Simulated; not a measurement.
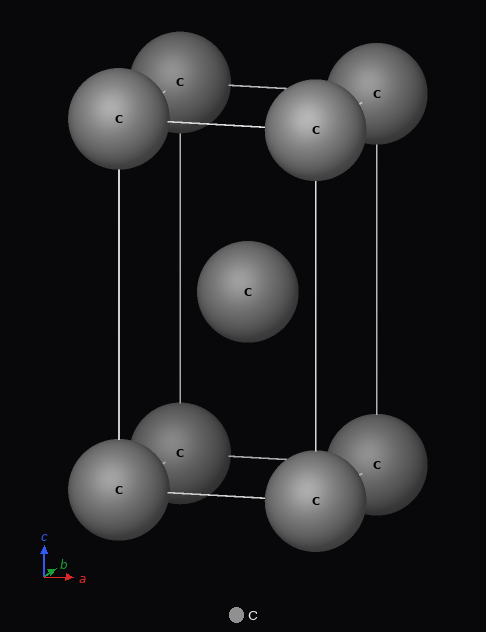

Shown here is a spheres-only view of the crystal, taken slightly off an axis. The parallelepiped is the conventional unit cell.

C, space group I4/mmm (No. 139), a = 2.34 Å, b = 2.34 Å, c = 4.29 Å, α = 90.00°, β = 90.00°, γ = 90.00°.

Computed with DFT PBE, scalar-relativistic, plane waves, PAW. Settings: a kinetic-energy cutoff of 420 eV, k-points about 0.16 Å⁻¹ apart, Gaussian smearing of 0.1 eV, no spin polarisation.

Is the electronic structure metallic or gapped?

No gap: in this calculation bands cross the Fermi level.

What is the pressure at this volume?

The computed pressure is -32.4 GPa (stretched: it would shrink). The stress isn't hydrostatic: its largest component is 39.1 GPa in size.

The cell started as a structure as deposited in the Crystallography Open Database, with elements exchanged, so it need not be a known form of the compound. The cell was then strained or its atoms displaced on purpose. It was run through an electronic-structure code as a DFT input.

At this level of theory the cell isn't at rest (stretched, at -32 GPa), so its distances can differ from those at equilibrium, the more so the softer the solid.

Timing: the PBE single point behind this took 16 s of wall time on one thread (processor not recorded). Command: `dft run input.yaml --threads 1 --pin off --max-ram 1331MiB --backend cpu --events-out ev --progress --plain --runs-dir out`. The program was a development build.
